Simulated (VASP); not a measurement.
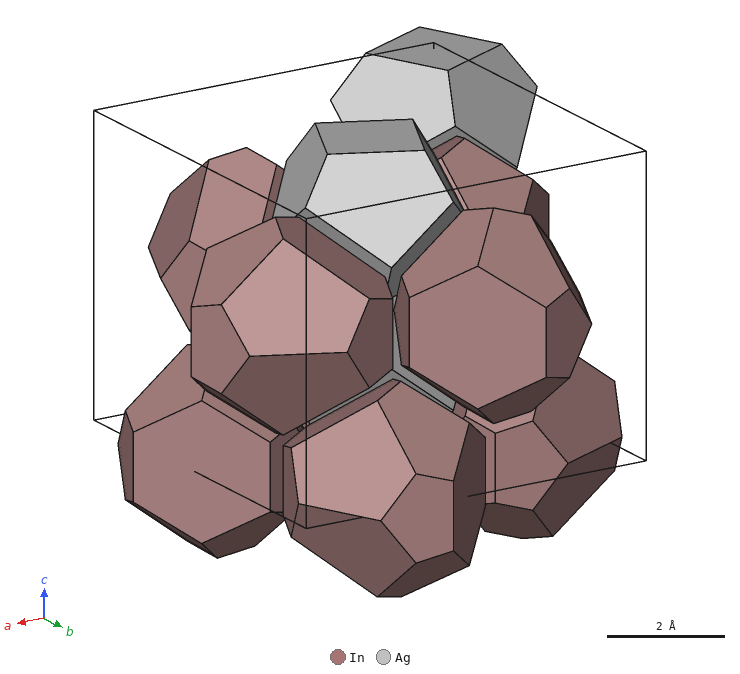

Computed Voronoi cells of the atoms in the unit cell of In₂Ag (space group I4/mcm (No. 140), a = 6.869 Å, b = 6.869 Å, c = 5.604 Å, α = 90.00°, β = 90.00°, γ = 90.00°), coloured by the element inside, shrunk a little to part them. Origin: an entry of the Crystallography Open Database, as set up for an electronic-structure calculation.

```json
{"site": "In", "Wyckoff": "8h", "x": "0.1580", "y": "0.3420", "z": "0.5000"}
{"site": "Ag", "Wyckoff": "4a", "x": "0.0000", "y": "0.0000", "z": "0.7500"}
```

### Rank the elements by the mean volume of their Voronoi cells.

In: 23.7 Å³ per atom, 72 % of the volume; Ag: 18.6 Å³ per atom, 28 % of the volume. The partition uses no radii, so it reflects positions alone and not ionic sizes.

### What shape is the cell of Ag?

The ten-faced cell of a bicapped square antiprism; index ⟨0,2,8,0⟩, 10 faces.

The PBE single point behind this (6 atoms in its input) took 2.9 min (wall time) on one MPI rank of Intel Xeon Platinum 8488C (Sapphire Rapids). Command: `mpirun -np 1 vasp_std > vasp.out`. The host was shared, so the time is rough.
